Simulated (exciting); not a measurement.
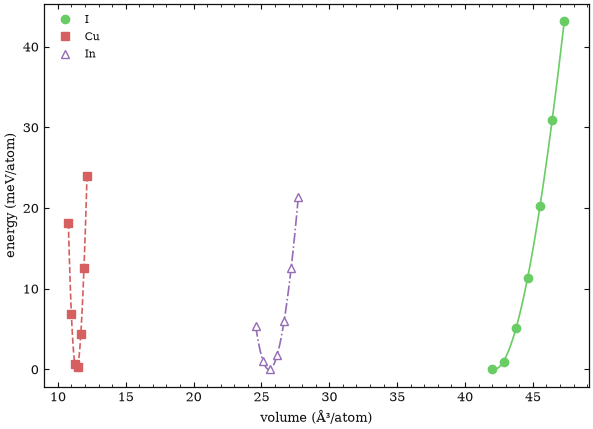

Calculation (exciting sodium): all-electron LAPW DFT, no spin polarisation; energies at scaled volumes of the given cell, shape and fractions fixed, counted from the fit's minimum, third-order Birch-Murnaghan fit. Level: PBEsol.

- occupations: Fermi–Dirac
- smearing width: 0.05 eV
- potentials: all electron LAPW+lo, shipped species files

Figure. Energy against volume, with one curve for each element, for Cu, I and In (all in space group I4/mmm (No. 139)).

Settings that differ: I: k mesh 11×11×11; Cu: k mesh 13×13×13; In: k mesh 11×11×11.

The fitted equilibrium volumes, smallest first, are Cu 11.367, In 25.557, I 42.120 Å³/atom. The fitted bulk moduli, smallest first, are I 28.2, In 42.9, Cu 166.3 GPa.

Note: the atomic fractions, and in a volume scan the shape, are frozen while scaling, which makes layered, chain and framework solids too stiff.

Timing: 21 of the runs behind this (PBEsol equation of state) took 51 s to 3 min of wall time each (median 62 s), on one thread of Arm Neoverse V1. Launch command: `OMP_NUM_THREADS=1 exciting_smp`. The hosts were shared with other jobs.
